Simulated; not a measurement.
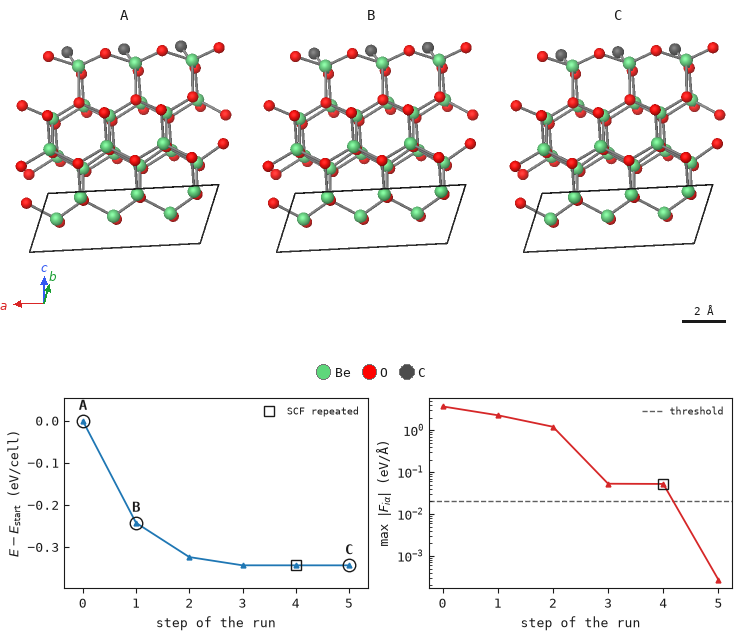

Frames of a constrained relaxation of a slab of composition Be$_{8}$CO$_{8}$ (cut from the P6_3mc phase), marked on the history of the run. Style: ball-and-stick. Shown: the 3 × 1 repeat of the cell, outlined in the plane, without the vacuum (origin shifted), from a free direction.

Case: C over the place (1/4, 0/4) of the surface cell, its height relaxed. The slab is the (1 0 1) face of BeO with C on it. 16 atoms are held fixed.

All numbers below come from DFT PBEsol, scalar-relativistic, plane waves, PAW.

Input file:
```yaml
crystal:
  lattice:
    - [2.6928424585, 0.0, 0.0]
    - [-1.3464212292, 4.9558541076, 0.0]
    - [0.0, 0.0, 26.2934193069]
  atoms:
    - { symbol: Be, position: [0.8790980846, 0.7581961691, 0.3232748051] }
    - { symbol: Be, position: [0.1475509954, 0.2951019908, 0.3363182021] }
    - { symbol: O, position: [0.7320549412, 0.4641098823, 0.3528359892] }
    - { symbol: O, position: [0.0005078521, 0.0010157041, 0.3658793863] }
    - { symbol: Be, position: [0.4898155498, 0.9796310995, 0.4015351879] }
    - { symbol: Be, position: [0.7582684606, 0.5165369213, 0.414578585] }
    - { symbol: O, position: [0.3427724064, 0.6855448127, 0.431096372] }
    - { symbol: O, position: [0.6112253173, 0.2224506345, 0.4441397692] }
    - { symbol: Be, position: [0.0989351118, 0.1978907242, 0.4828190608] }
    - { symbol: Be, position: [0.3687140784, 0.7374243297, 0.4971437082] }
    - { symbol: O, position: [0.9519583563, 0.903905307, 0.5077762169] }
    - { symbol: O, position: [0.2211375607, 0.4422689271, 0.5226879335] }
    - { symbol: Be, position: [0.7067370881, 0.4134751373, 0.5616937603] }
    - { symbol: Be, position: [0.9784747128, 0.9568663434, 0.5796945199] }
    - { symbol: O, position: [0.55891359, 0.1177552399, 0.5837769518] }
    - { symbol: O, position: [0.8293097617, 0.658682155, 0.5999587193] }
    - { symbol: C, position: [1.0793097617, 0.658682155, 0.6478794552], spin: 2.0 }
basis:
  ecutwfc: 420
kpoints:
  mp_grid: { grid: [10, 6, 1] }
hamiltonian:
  xc: pbesol
scf:
  occupations: { method: gaussian, width: 0.05 }
output:
  forces: true
  eigenvalues: true
  populations: true
magnetization:
  spin_polarized: true
relax:
  adjacent_minimum: "off"
  f_tol: 0.02
  max_steps: 25
  constraints:
    - { sites: [0, 1, 2, 3, 4, 5, 6, 7, 8, 9, 10, 11, 12, 13, 14, 15] }
    - { site: 16, fix: xy }
efield:
  axis: 3
  dipole_correction: true
  ramp_width: 0.04
```

Run as
```bash
dft run input.yaml --threads 4 --pin off --max-ram 10240MiB --backend cpu --events-out ev --progress --plain --runs-dir out
```

Q: Describe the path.

A: The largest move is that of C17, 0.16 Å along the normal (−c). O and Be stay in place. The lattice vectors keep their values. Among the contacts that change: O16–C17 1.429 → 1.287 Å. After 4 accepted moves (5 points after the start) the energy has fallen by 0.343 eV per cell of the calculation. Largest force component left free by the constraints: 3.7 eV/Å at the start, 0.00027 eV/Å at the end. 1 step only repeated the SCF at the same geometry. The run took 4.1 min on 4 threads of Arm Neoverse V2 (shared host), peak memory 1.3 GiB. From step 0 to 1: C17 moves most (0.08 Å), energy −0.242 eV per cell of the calculation. From step 1 to 5: C17 moves most (0.08 Å), energy −0.101 eV per cell of the calculation.

Limits of the set-up: the periodic images lie only 2.7 Å apart, so the values are limited by the cell's size.
